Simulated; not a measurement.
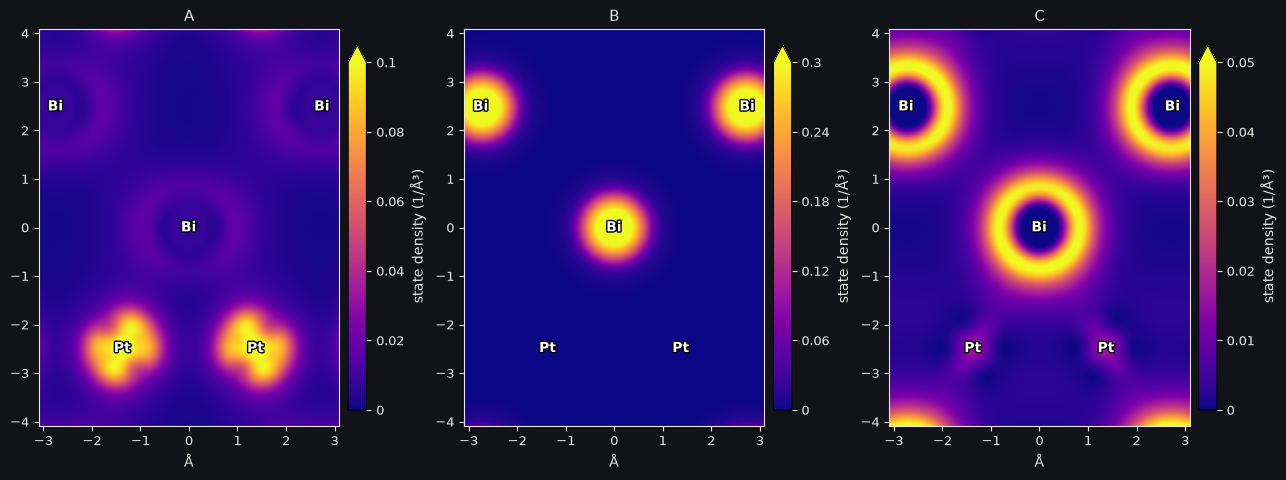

BiPt: densities of the states in three energy windows, on the (110) plane of the conventional cell.

Space group P6_3/mmc; the calculation finds a residual pressure of about 8 GPa at this fixed cell. Spin-orbit coupling, left out here, splits and shifts the levels of such heavy elements, by tenths of an eV up to several eV.

Level of theory: DFT PBE, scalar-relativistic, plane waves, PAW.

In a PAW calculation such maps are meaningful between the atoms, not at the nuclei.

> The windows, about the Fermi level, are −23.09 to −22.90 eV, −13.4 to −10.2 eV and −1.2 to 0.0 eV. Which panel shows which?

Panel A: −1.2 to 0.0 eV, the filled states just under the Fermi level, mainly Pt 5d (45 %) and Bi 6p (45 %).
Panel B: −23.09 to −22.90 eV, a separate group of bands (semicore or deep states), mainly Bi 5d (over 95 %).
Panel C: −13.4 to −10.2 eV, a separate group of bands, mainly Bi 6s (80 %) and Pt 6s (10 %).
The characters are Löwdin shares on a minimal set of atomic orbitals.

Cost: of two timed runs behind this (inputs of 4 atoms), the shorter took 8.6 s of wall time and the longer 27 s, on one thread of Arm Neoverse V2. The hosts were shared with other jobs. The program was a development build.
